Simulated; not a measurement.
Here is a crystal structure:

```xyz
20
Lattice="3.9684 0.0000 0.0000 0.0000 3.9684 0.0000 0.0000 0.0000 15.8764" Properties=species:S:1:pos:R:3 pbc="T T T"
Ba    0.0000    0.0000    0.0000
Sr    0.0000    0.0000    3.9837
Sr    0.0000    0.0000    7.9382
Sr    0.0000    0.0000   11.8927
Ti    1.9842    1.9842    2.0350
Ti    1.9842    1.9842    5.9606
Ti    1.9842    1.9842    9.9158
Ti    1.9842    1.9842   13.8415
O     0.0000    1.9842    2.0598
O     0.0000    1.9842    5.9567
O     0.0000    1.9842    9.9197
O     0.0000    1.9842   13.8166
O     1.9842    1.9842    0.0000
O     1.9842    1.9842    3.9919
O     1.9842    1.9842    7.9382
O     1.9842    1.9842   11.8846
O     1.9842    0.0000    2.0598
O     1.9842    0.0000    5.9567
O     1.9842    0.0000    9.9197
O     1.9842    0.0000   13.8166
```

Q: Describe what this structure looks like.

A: Chemical formula BaSr3Ti4O12. Space group P4/mmm (No. 123), lattice primitive tetragonal. Atoms per cell: 20 (1 Ba, 3 Sr, 4 Ti, 12 O). The polyhedra are TiO6 octahedra; they share corners. Ba is coordinated by twelve O in a cuboctahedral arrangement at 2.81 to 2.86 Å. The coordination shell of Sr holds twelve O in a cuboctahedral arrangement at 2.76 to 2.81 Å. Each Ti has six O in an octahedral arrangement at 1.96 to 2.03 Å. Taking every contact within bonding distance, one finds O 6. The bonds build a three-dimensional framework.

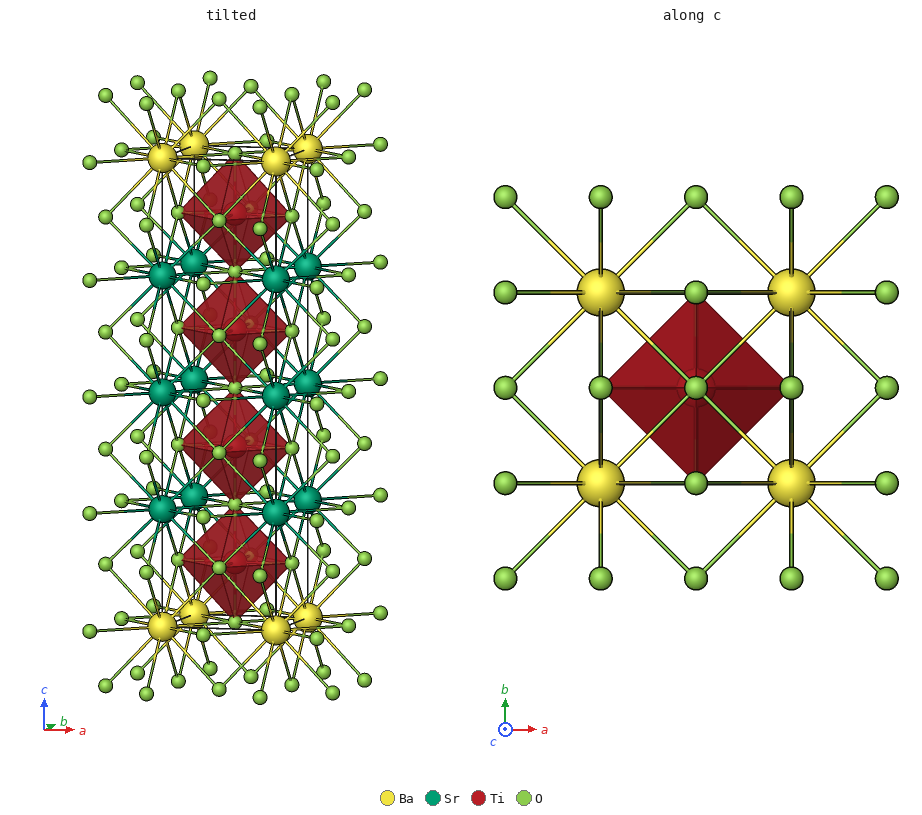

Structure drawing (polyhedral), viewed slightly off an axis and along the c axis. The conventional unit cell is outlined; an atom on or near a face, edge or corner is repeated at each equivalent position. A few atoms beyond the faces are included.

Starting structure: a structure listed in the Materials Project. Earlier steps of the study, as a rule a relaxation of our own, may have changed the cell and positions, so they can lie some per cent off the listed ones. It was the input of a calculation with the program.

At this level of theory the run's own cell isn't at rest (stretched, at -7 GPa), so its distances can differ from those at equilibrium, the more so the softer the solid.

Timing: the PBEsol single point behind this (20 atoms in its input) took 30 s of wall time on 4 threads of Intel Xeon at 2.5 GHz (Skylake/Cascade Lake), with a peak memory of 1.2 GiB. Launch command: `dft run input.yaml --threads 4 --pin off --max-ram 10240MiB --backend cpu --events-out ev --progress --plain --runs-dir out`. The host was shared, so the time is rough. The program was a development build.
